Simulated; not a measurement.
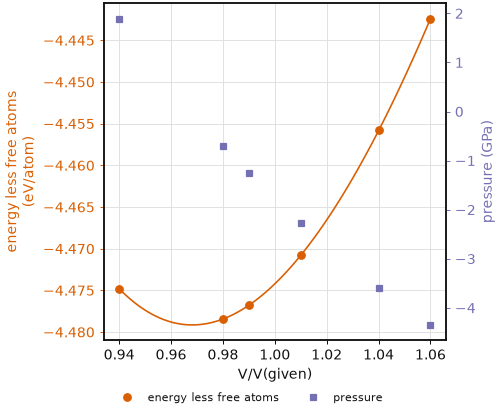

The figure shows the energy less free atoms and pressure against V/V(given) for Sn, space group I4_1/amd (No. 141).

Cell as given: a = 4.420 Å, b = 4.420 Å, c = 4.420 Å, α = 97.44°, β = 97.44°, γ = 137.81°; 2 atoms.

Calculation: periodic Kohn-Sham DFT of a crystal at fixed atoms, scaled to the stated factor times the given cell; pressure positive in compression, energy less spherical unpolarised free atoms. Level: LDA.

```json
{"setting": "method", "value": "all-electron LAPW"}
{"setting": "relativity", "value": "scalar"}
{"setting": "k mesh", "value": "15×15×15"}
{"setting": "occupations", "value": "Fermi–Dirac"}
{"setting": "smearing width", "value": "0.05 eV"}
{"setting": "basis error target", "value": "0.5 (meV/atom)"}
{"setting": "nucleus", "value": "Gaussian"}
```

V(given) is 27.05 Å³/atom.

### What equilibrium volume and bulk modulus follow from the curve?

A third-order Birch–Murnaghan fit gives V0 = 26.19 Å³/atom, B0 = 59.4 GPa and B′ = 4.7.

### What does the pressure do across the range?

It falls from 1.894 GPa at V/V(given) 0.94 to −4.347 GPa at 1.06, and changes sign near 0.97.

Note: the atomic fractions, and in a volume scan the shape, are frozen while scaling, which makes layered, chain and framework solids too stiff.

The computed values:

```tsv
V/V(given)	energy less free atoms (eV/atom)	pressure (GPa)
0.94	-4.4748	1.894
0.98	-4.4784	-0.702
0.99	-4.4768	-1.259
1.01	-4.4708	-2.278
1.04	-4.4558	-3.594
1.06	-4.4424	-4.347
```

Run times: 6 timed runs behind this (inputs of 2 atoms) needed 77 to 79 s of wall time each (median 77 s), on one thread of Arm Neoverse V2. Launch command: `dft run input.yaml --threads 1 --pin off --max-ram 3072MiB --backend cpu --events-out ev --progress --plain --runs-dir out`. The hosts were shared, so the times are rough. The program was a development build.
